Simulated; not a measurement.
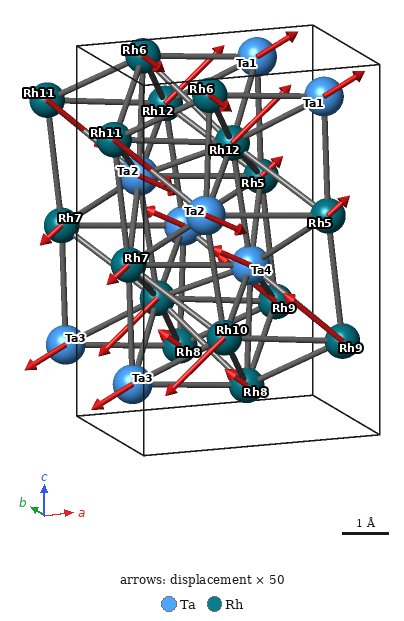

A relaxation of a crystal of TaRh$_{2}$ (built on the database_62 type). The starting structure is drawn; red arrows show the displacements (the part carried along by the change of the cell is left out), magnified 50 times.

The picture is a ball-and-stick view of the cell of the calculation, repeated 1 × 2 × 1 with one cell outlined, seen slightly off an axis.

Case: structure listed in a database for this formula (Pnma, No. 62).

Theory: DFT PBE, scalar-relativistic, plane waves, PAW. Set-up: plane-wave cutoff 420 eV; k-point mesh 8 × 10 × 6; occupations gaussian; smearing width 0.1 eV; no spin polarisation; cell and atoms relaxed; force threshold 0.01 eV/Å; at most 80 steps.

**Which element moves most?**

Rhodium: up to 0.037 Å, against 0.022 Å for tantalum.

**What happened in the run?**

The largest moves relative to the cell, 0.037 Å, are those of Rh9, Rh10, Rh11 and Rh12. Rh9 goes along [−2 0 1]. By element the largest moves are Rh 0.037 Å, Ta 0.022 Å. The volume changes by −0.2 %, with a 5.509 → 5.513 Å (+0.1 %), b 4.037 → 4.018 Å (−0.5 %), c 8.276 → 8.289 Å (+0.2 %). Among the contacts that change: Ta1–Ta3 3.215 → 3.179 Å, Ta1–Rh12 2.792 → 2.776 Å, Rh5–Rh9 2.850 → 2.835 Å, Rh5–Rh11 2.894 → 2.879 Å. The space group stays Pnma (No. 62). The energy falls by 0.4 meV per atom in 4 accepted moves (6 points after the start). Largest force component: 0.066 eV/Å at the start, 0.0053 eV/Å at the end. Pressure: −0.24 GPa at the start and −0.01 GPa at the end. The line search rejected the trial step at point 1 of the run, counted from 0. At 1 point the geometry stayed and the basis and grid were re-selected for the new cell (energy shift of less than 0.05 meV per atom at most each time). The run took 98 s on 4 threads of AMD EPYC 9R45 96-Core Processor (Zen 5) (shared host), peak memory 2 GiB.
